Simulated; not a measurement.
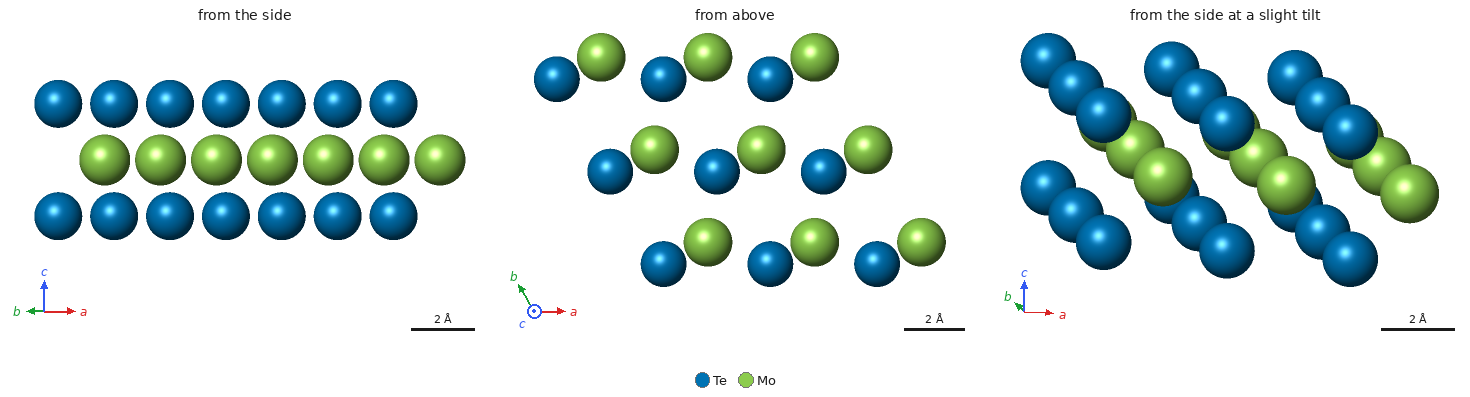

A spheres-only picture of a periodic sheet, seen from the side, from above and from the side at a slight tilt. The surface normal points up in side views; the vacuum is left out. 3×3 cells are drawn in the plane, with atoms at the edges repeated.

The cell holds 2 Te, 1 Mo.

Q: Which elements lie outermost on each side?

A: The top face ends in Te, the bottom face in Te. The two faces are alike.

Q: Estimate the thickness.

A: About 3.6 Å from the lowest to the highest atom.

Q: How are the atomic planes stacked?

A: Three planes: Te / Mo / Te.

Source of the structure: a structure listed in the Materials Project. The cell was then strained or its atoms displaced on purpose. A calculation with the program used it as input.

At this level of theory the run's own cell isn't at rest (force components up to 5.9 eV/Å), so its distances can differ from those at equilibrium, the more so the softer the solid.

The LDA single point behind this (3 atoms in its input) took 70 s on one thread of AMD EPYC (Zen 3), with a peak memory of 0.81 GiB. The host was shared with other jobs. The program was a development build.
